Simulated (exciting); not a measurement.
# Energy of Hf along an even scaling of the cell

System: Hf (2 atoms in the cell).
Method: Kohn-Sham DFT of a periodic cell, PBEsol, all-electron LAPW+lo, shipped species files, no spin polarisation (exciting sodium).

The 7 runs differ only in the geometry, by an even scaling of the cell at fixed fractional positions. The structure derives from an entry of the Crystallography Open Database.

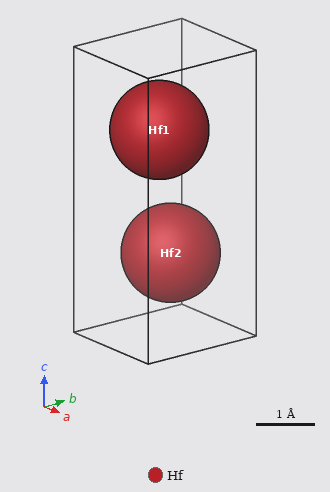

Figure 1. The structure of run 4 (spheres-only view of the cell of the calculation, seen slightly off an axis; atoms are numbered from 1 in the order of the input).

## Input of run 4
```
<input>
  <title>Hf</title>
  <structure speciespath="./" tshift="false">
    <crystal scale="1">
      <basevect>6.040887502591 0.000000000000 0.000000000000</basevect>
      <basevect>-3.020443751296 5.231562038690 0.000000000000</basevect>
      <basevect>0.000000000000 0.000000000000 9.557856793132</basevect>
    </crystal>
    <species speciesfile="Hf.xml" rmt="2.3">
      <atom coord="0.666666666700 0.333333333300 0.750000000000"/>
      <atom coord="0.333333333300 0.666666666700 0.250000000000"/>
    </species>
  </structure>
  <groundstate do="fromscratch" ngridk="10 10 5" rgkmax="9" gmaxvr="14" lmaxapw="10" lmaxmat="10" lmaxvr="8" xctype="GGA_PBE_SOL" stype="Fermi Dirac" swidth="0.00183747" nempty="18" ValenceRelativity="iora*" epsengy="1e-05" epspot="1e-05" maxscl="60" tforce="true" outputlevel="normal"/>
  <properties>
    <chargedensityplot>
      <plot3d>
        <box grid="16 16 26">
          <origin coord="0 0 0"/>
          <point coord="1 0 0"/>
          <point coord="0 1 0"/>
          <point coord="0 0 1"/>
        </box>
      </plot3d>
    </chargedensityplot>
    <elfplot>
      <plot3d>
        <box grid="16 16 26">
          <origin coord="0 0 0"/>
          <point coord="1 0 0"/>
          <point coord="0 1 0"/>
          <point coord="0 0 1"/>
        </box>
      </plot3d>
    </elfplot>
    <exccplot>
      <plot3d>
        <box grid="16 16 26">
          <origin coord="0 0 0"/>
          <point coord="1 0 0"/>
          <point coord="0 1 0"/>
          <point coord="0 0 1"/>
        </box>
      </plot3d>
    </exccplot>
  </properties>
</input>
```

Command:
```bash
OMP_NUM_THREADS=1 exciting_smp
```

Lattice vectors (Å) and fractional positions of run 4:
```
   3.196700    0.000000    0.000000
  -1.598350    2.768423    0.000000
   0.000000    0.000000    5.057800
Hf  0.666667  0.333333  0.750000
Hf  0.333333  0.666667  0.250000
```

Run 3 has the same physical settings and fractional positions; its lattice vectors (Å) are:
```
   3.175245    0.000000    0.000000
  -1.587622    2.749843    0.000000
   0.000000    0.000000    5.023854
```

## Results, with one run withheld

| run | volume per atom (Å³) | free energy per atom, from the lowest run given (meV) |
| --- | --- | --- |
| 1 | 21.037 | 5.11 |
| 2 | 21.485 | 0.00 |
| 3 | 21.933 | ? |
| 4 | 22.380 | 10.77 |
| 5 | 22.828 | 24.49 |
| 6 | 23.276 | 43.36 |
| 7 | 23.723 | 66.93 |

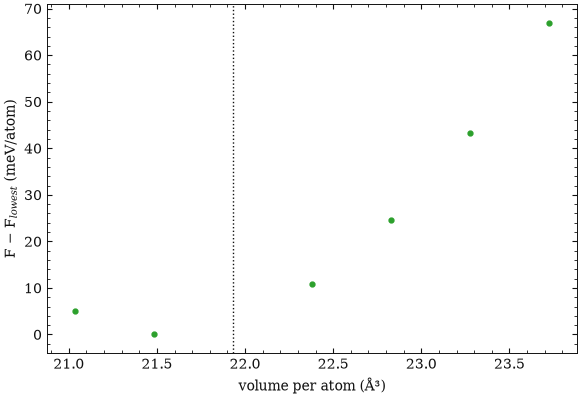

Figure 2. Free energy per atom of the runs given; the dotted line marks run 3.

Fit the runs given and predict run 3.

A cubic polynomial in V^(−2/3) (the Birch–Murnaghan form), fitted to the 6 runs given, misses them by at most 0.19 meV per atom. With x = V^(−2/3) − 0.12577 Å⁻², it reads F = 11.607 − 7016 x + 1.0561e+06 x² + 1.8387e+06 x³ (meV per atom). At run 3 it gives 2.24 meV per atom, and the run itself gives 2.27. The fit has its minimum at 21.567 Å³ per atom, where V d²F/dV² gives 118 GPa. Cell shape and fractional positions are held, so this is the stiffness under even scaling; the relaxed bulk modulus wasn't computed.

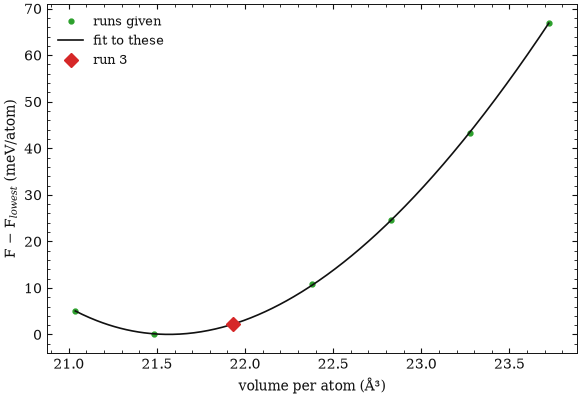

Figure 3. The fit and the withheld run.

## Some lines of the output (run 3)
```
[...]
 Total energy                               :    -30186.56888759
 DOS at Fermi energy (states/Ha/cell)       :        31.62676130
 Absolute change in total energy   (target) :  0.794240E-06  ( 0.100000E-04)
 Total energy                               :    -30186.56890029
 DOS at Fermi energy (states/Ha/cell)       :        31.62677006
 Absolute change in total energy   (target) :  0.126988E-04  ( 0.100000E-04)
 Total energy                               :    -30186.56889201
 DOS at Fermi energy (states/Ha/cell)       :        31.62676393
 Absolute change in total energy   (target) :  0.827919E-05  ( 0.100000E-04)
 Total energy                               :    -30186.56889367
 DOS at Fermi energy (states/Ha/cell)       :        31.62676653
 Absolute change in total energy   (target) :  0.165957E-05  ( 0.100000E-04)
 Total energy                               :    -30186.56888953
 DOS at Fermi energy (states/Ha/cell)       :        31.62675938
```

Notes: Spin–orbit coupling is left out, which matters for Hf.

Wall-clock times with 2 atoms in the input: PBEsol equation of state (6 runs), 3.1 to 4.1 min each; PBEsol single point, 5.2 min. They ran on one thread of Intel Xeon at 2.5 GHz (Skylake/Cascade Lake). The times give a sense of scale, and aren't a controlled comparison. The hosts were shared with other jobs.
